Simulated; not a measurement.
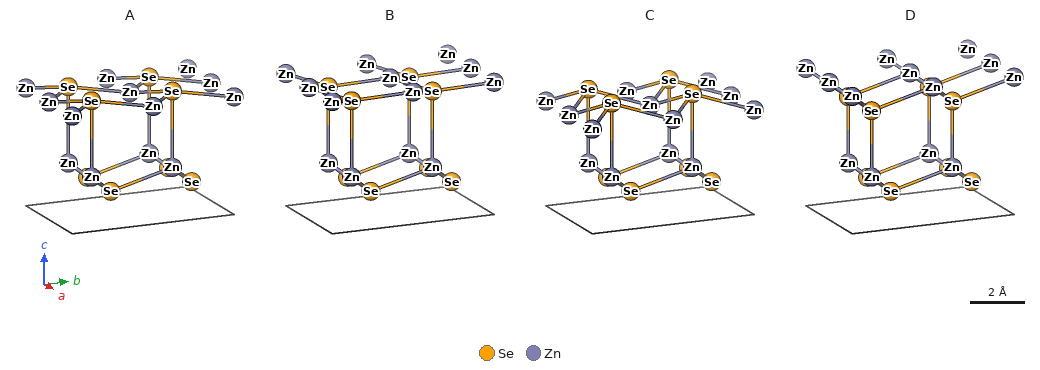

4 geometries from one constrained relaxation of a slab of composition ZnSe (cut from the F-43m phase), in shuffled order. Style: ball-and-stick. Shown: the cell of the calculation, outlined in the plane, without the vacuum (origin shifted), slightly off an axis.

Case: clean slab, lower planes held. The slab is the (1 1 1) face of ZnSe. 8 atoms are held fixed.

The calculation used an electronic-structure code, DFT PBE, scalar-relativistic, plane waves, PAW. Settings: plane-wave cutoff 420 eV; k-point mesh 2 × 2 × 1; occupations gaussian; smearing width 0.05 eV; no spin polarisation; dipole correction; atoms relaxed in a fixed cell; force threshold 0.03 eV/Å; at most 70 steps.

Put them in the order of the run, from the start to the converged end.

D, B, A, C. They are steps 0, 4, 8, 13, at +1.640 eV per cell of the calculation, +0.554 eV per cell of the calculation, +0.343 eV per cell of the calculation relative to the last. After 13 geometry steps the energy has fallen by 1.640 eV per cell of the calculation. The largest force component left free by the constraints goes from 1.5 to 0.00086 eV/Å. The forces were under the threshold at step 5 (counted from 0), but the run went on from there. The largest moves, 1.22 Å, are those of Zn atoms. By element the largest moves are Zn 1.22 Å, Se 0.28 Å. The lattice vectors keep their values. Some distances before and after: Se–Zn 2.482 → 2.761 Å, Se–Zn 2.482 → 2.435 Å. Among the angles between lasting bonds that change: Zn–Se–Zn 109.5° → 73.9°, Zn–Se–Zn 109.5° → 112.7°, Se–Zn–Se 109.5° → 112.7°. Cost: 2.7 min on 4 threads of Intel(R) Xeon(R) Processor @ 2.50GHz (Skylake/Cascade Lake), with other jobs on the host, peak memory 1.9 GiB.
